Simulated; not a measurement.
Start from this file.

```yaml
crystal:
  lattice:
    - [3.88490, 0.00000, 0.00000]
    - [0.00000, 3.88490, 0.00000]
    - [0.00000, 0.00000, 3.88490]
  atoms:
    - { symbol: Ru, position: [0.00000, 0.00000, 0.00000] }
    - { symbol: Ru, position: [0.00000, 0.50000, 0.50000] }
    - { symbol: Ru, position: [0.50000, 0.00000, 0.50000] }
    - { symbol: Ru, position: [0.50000, 0.50000, 0.00000] }
```

Question: Give a crystallographic description of this input.

Answer: The element is ruthenium. Space group: Fm-3m (No. 225). Lattice: face-centred cubic. The structure type is face-centred cubic (Cu type). The cell holds four atoms. The coordination shell of Ru holds twelve Ru in a cuboctahedral arrangement at 2.75 Å. The bonds build a three-dimensional framework.

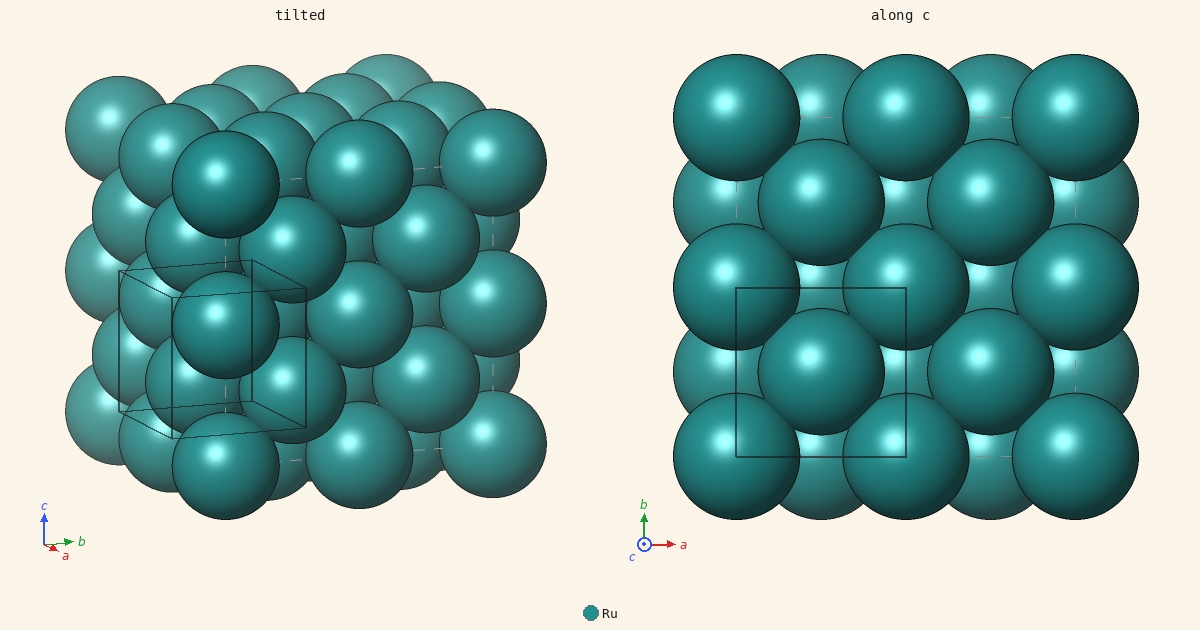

Space-filling representation of a periodic structure, projected slightly off an axis and along the c axis. The conventional unit cell (solid box) is repeated to 2×2×2 cells. Colours: ruthenium teal.

Starting structure: a structure based on an entry of the Crystallography Open Database. The cell was then strained or its atoms displaced on purpose. It was run through an electronic-structure code as a DFT input.

At this level of theory the cell isn't at rest (stretched, at -15 GPa), so its distances can differ from those at equilibrium, the more so the softer the solid.

Timing: the PBE single point behind this needed 3 s of wall time on one thread of Arm Neoverse V1. The command was `dft run input.yaml --threads 1 --pin off --max-ram 2560MiB --backend cpu --events-out ev --progress --plain --runs-dir out`. The host was shared, and the program was a development build.
